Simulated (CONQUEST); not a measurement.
**NaI: 7 runs along one coordinate**

System: NaI (Fm-3m, 4 atoms in the cell).
Method: Kohn-Sham DFT of a periodic cell, PBEsol, PseudoDojo NC PBEsol, no spin polarisation (CONQUEST 1.3).

The 7 runs differ only in the geometry, by an even scaling of the cell at fixed fractional positions. The structure derives from an entry of the Crystallography Open Database.

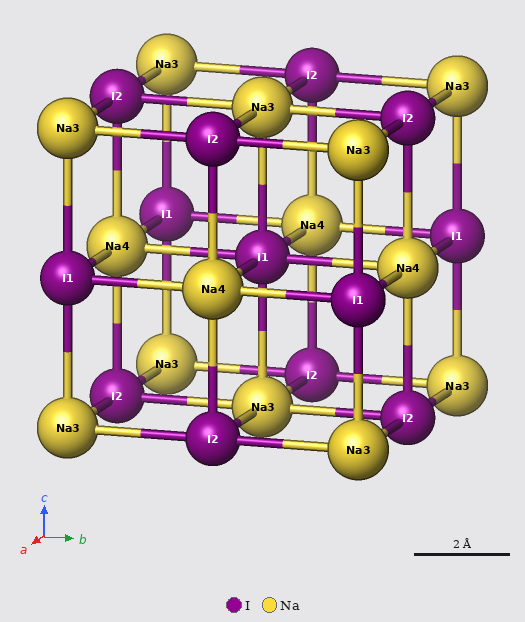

Figure 1. The structure of run 4 (ball-and-stick view of the cell 2 times as large as that of the calculation, set on its symmetry axes, seen slightly off an axis; atoms are numbered from 1 in the order of the input). An atom can appear more than once, as a periodic image.

## Input of run 4
```
IO.Title NaI
IO.Coordinates coords.dat
IO.FractionalAtomicCoords T
IO.Iprint 2
IO.Iprint_init 1
General.NumberOfSpecies 2
General.PseudopotentialType hamann
AtomMove.TypeOfRun static
AtomMove.FullStress T
Grid.PointsAlongX 48
Grid.PointsAlongY 48
Grid.PointsAlongZ 64
DM.SolutionMethod diagon
Diag.MPMesh T
Diag.GammaCentred T
Diag.MPMeshX 6
Diag.MPMeshY 6
Diag.MPMeshZ 4
Diag.kT 0.00183747
minE.SCTolerance 1e-6
SC.MaxIters 100
IO.AtomChargeOutput T
%block ChemicalSpeciesLabel
1 126.900 I
2 22.990 Na
%endblock
```

Command:
```bash
OMP_NUM_THREADS=1 Conquest
```

Lattice vectors (Å) and fractional positions of run 4:
```
   4.576961    0.000000    0.000000
   0.000000    4.576961    0.000000
   0.000000    0.000000    6.472800
I   0.000000  0.000000  0.500000
I   0.500000  0.500000  0.000000
Na  0.000000  0.000000  0.000000
Na  0.500000  0.500000  0.500000
```

Run 5 has the same physical settings and fractional positions; its lattice vectors (Å) are:
```
   4.607273    0.000000    0.000000
   0.000000    4.607273    0.000000
   0.000000    0.000000    6.515667
```

## Results, with one run withheld

| run | volume per atom (Å³) | free energy per atom, from the lowest run given (meV) | pressure (GPa) | gap on the mesh (eV) |
| --- | --- | --- | --- | --- |
| 1 | 31.865 | 1.96 | 0.62 | 3.82 |
| 2 | 32.543 | 0.11 | 0.23 | 3.75 |
| 3 | 33.221 | 0.00 | −0.16 | 3.68 |
| 4 | 33.899 | 1.46 | −0.50 | 3.62 |
| 5 | 34.577 | ? | ? | ? |
| 6 | 35.255 | 7.87 | −1.03 | 3.50 |
| 7 | 35.933 | 12.72 | −1.25 | 3.45 |

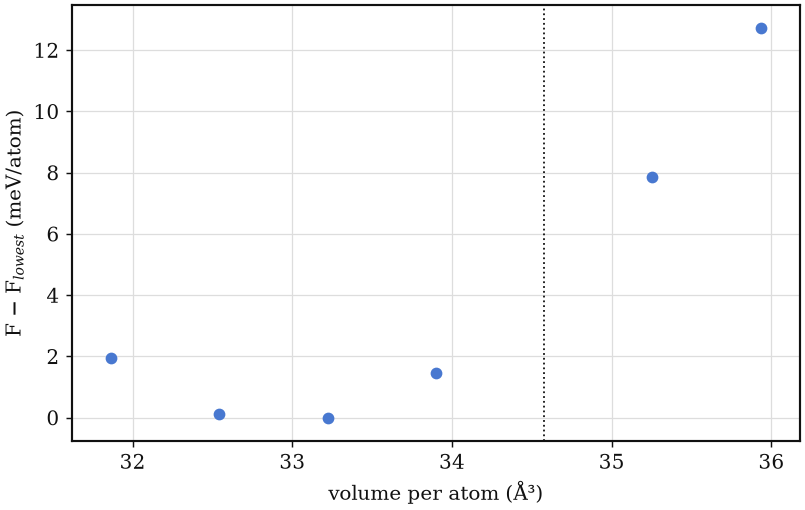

Figure 2. Free energy per atom of the runs given; the dotted line marks run 5.

Estimate the energy of run 5 from the others.

A cubic polynomial in V^(−2/3) (the Birch–Murnaghan form), fitted to the 6 runs given, misses them by at most 0.05 meV per atom. With x = V^(−2/3) − 0.09578 Å⁻², it reads F = 0.94887 − 1363.7 x + 4.2508e+05 x² + 4.0095e+06 x³ (meV per atom). At run 5 it gives 4.10 meV per atom, and the run itself gives 4.07. The slope of the fit gives a pressure −dF/dV of −0.77 GPa there, and the run prints −0.76 GPa. The fit has its minimum at 32.923 Å³ per atom, where V d²F/dV² gives 18.2 GPa: the bulk modulus at this level, since symmetry fixes the shape and the positions. The gap on the mesh goes, without turning, from 3.82 eV in run 1 to 3.45 eV in run 7; run 5 has 3.56 eV. These are gaps of this functional on this mesh, which can miss the band edges; they aren't the measured gap.

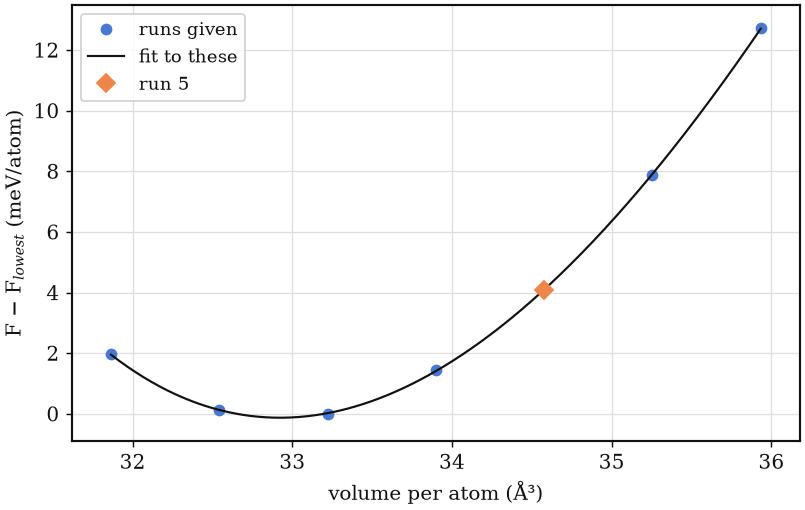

Figure 3. The fit and the withheld run.

## Some lines of the output (run 5)
```
[...]
      Using Fermi-Dirac smearing
          DFT Total Energy                 :      -117.321030347460990 Ha
          DFT Total Energy                 :      -117.323300692038430 Ha
          DFT Total Energy                 :      -117.323432706568070 Ha
          DFT Total Energy                 :      -117.323437389944615 Ha
          DFT Total Energy                 :      -117.323437521680404 Ha
      |* DFT total energy        =      -117.323437521680404 Ha
    force: Average pressure:     -0.75679998 GPa
```

Notes: With a small basis of atomic orbitals these values can differ much from converged plane-wave results.

Time and hardware: 7 timed runs behind this (PBEsol equation of state) took 35 to 40 s of wall time each (median 36 s), on one thread of Intel Xeon Platinum 8488C (Sapphire Rapids). The hosts were shared with other jobs.
